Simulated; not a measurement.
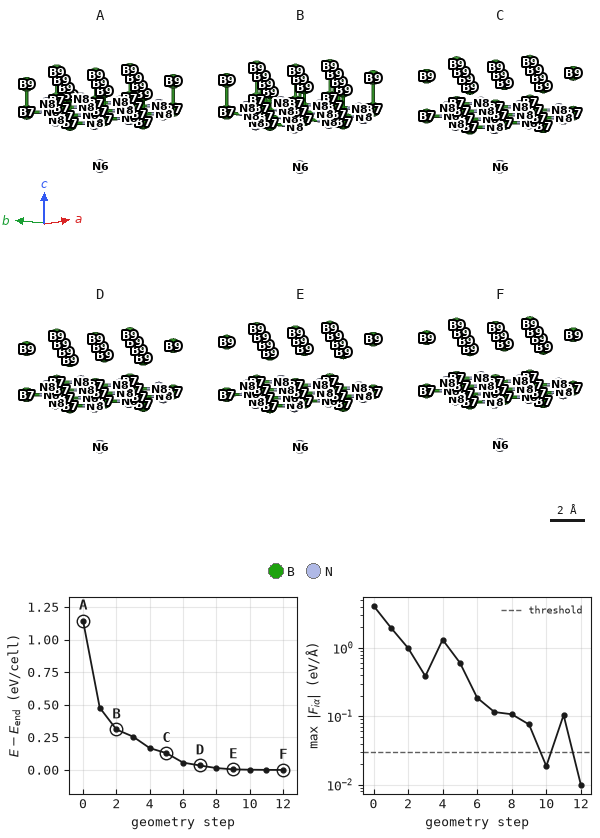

Frames of a constrained relaxation of a slab of composition B5N4 (cut from the P6_3/mmc phase), marked on the history of the run. The picture is a ball-and-stick view of the atoms within 5.0 Å of the atom that moves most (axes of the 3 × 3 repeat of the cell, outlined in the plane, without the vacuum), seen from a free direction.

Case: B put at a top B site. The slab is the (0 0 1) face of BN with B on it. 4 atoms are held fixed.

Theory: DFT PBE+D3(BJ), scalar-relativistic, plane waves, PAW.

Input
```yaml
crystal:
  lattice:
    - [2.5064381127, 0.0, 0.0]
    - [-1.2532190563, 2.1706390786, 0.0]
    - [0.0, 0.0, 28.925271178]
  atoms:
    - { symbol: B, position: [0.6666666667, 0.3333333333, 0.2938606849] }
    - { symbol: "N", position: [0.3333333333, 0.6666666667, 0.2938606849] }
    - { symbol: B, position: [0.3333333333, 0.6666666667, 0.4082389981] }
    - { symbol: "N", position: [0.6666666667, 0.3333333333, 0.4082389981] }
    - { symbol: B, position: [0.6666666667, 0.3333333333, 0.5226173113] }
    - { symbol: "N", position: [0.3333333333, 0.6666666667, 0.5226173113] }
    - { symbol: B, position: [0.3333333333, 0.6666666667, 0.6369956245] }
    - { symbol: "N", position: [0.6666666667, 0.3333333333, 0.6369956245] }
    - { symbol: B, position: [0.3333333333, 0.6666666667, 0.6950763246], spin: 1.0 }
basis:
  ecutwfc: 420
kpoints:
  mp_grid: { grid: [12, 12, 1] }
hamiltonian:
  xc: pbe
  dispersion: d3bj
scf:
  occupations: { method: gaussian, width: 0.05 }
output:
  forces: true
  eigenvalues: true
  populations: true
  write_density: true
  write_potential: true
  elf: true
  volumetric_format: npy
magnetization:
  spin_polarized: true
relax:
  adjacent_minimum: "off"
  f_tol: 0.03
  max_steps: 70
  constraints: [{ sites: [0, 1, 2, 3] }]
efield:
  axis: 3
  dipole_correction: true
  ramp_width: 0.04
```

Command:
```bash
dft run input.yaml --threads 2 --pin off --max-ram 5120MiB --backend cpu --events-out ev --progress --plain --runs-dir out
```

**Describe the path.**

B9 moves most: 1.54 Å along the normal (+c). Largest moves by element: B 1.54 Å, N 0.01 Å. The cell stays as it was. Near-neighbour distances that change, for instance: B7–B9 1.680 → 3.196 Å. Near contacts open, among them: B7–B9 (1.68 → 3.20 Å). After 12 geometry steps the energy has fallen by 1.146 eV per cell of the calculation. The largest force component goes from 4.1 to 0.01 eV/Å. The forces were under the threshold at step 10 (counted from 0), but the run went on from there. The program noted that the starting moments weren't kept. The run may lie on a higher electronic state than the lowest, so the end point isn't shown to be the ground-state structure. From step 0 to 2: B9 moves most (0.23 Å), energy −0.835 eV per cell of the calculation. From step 2 to 5: B9 moves most (0.25 Å), energy −0.181 eV per cell of the calculation. From step 5 to 7: B9 moves most (0.40 Å), energy −94.6 meV per cell of the calculation. From step 7 to 9: B9 moves most (0.39 Å), energy −29.9 meV per cell of the calculation. From step 9 to 12: B9 moves most (0.27 Å), energy −4.4 meV per cell of the calculation.

| step | E − E(0), meV/atom | largest force component, eV/Å |
| --- | --- | --- |
| 0 | 0.00 | 4.1332 |
| 1 | -74.17 | 1.9810 |
| 2 | -92.79 | 0.9941 |
| 3 | -98.87 | 0.3862 |
| 4 | -108.65 | 1.3169 |
| 5 | -112.95 | 0.6061 |
| 6 | -121.02 | 0.1863 |
| 7 | -123.46 | 0.1154 |
| 8 | -125.68 | 0.1072 |
| 9 | -126.78 | 0.0760 |
| 10 | -127.07 | 0.0187 |
| 11 | -127.23 | 0.1045 |
| 12 | -127.28 | 0.0100 |

Limits of the set-up: the periodic images lie only 2.5 Å apart, so the values are limited by the cell's size.

Timing: the PBE+D3(BJ) relaxation behind this (9 atoms in its input) took 3.6 min of wall time on 2 threads of Arm Neoverse V2, with a peak memory of 0.46 GiB. The host was shared, so the time is rough. The program was a development build.
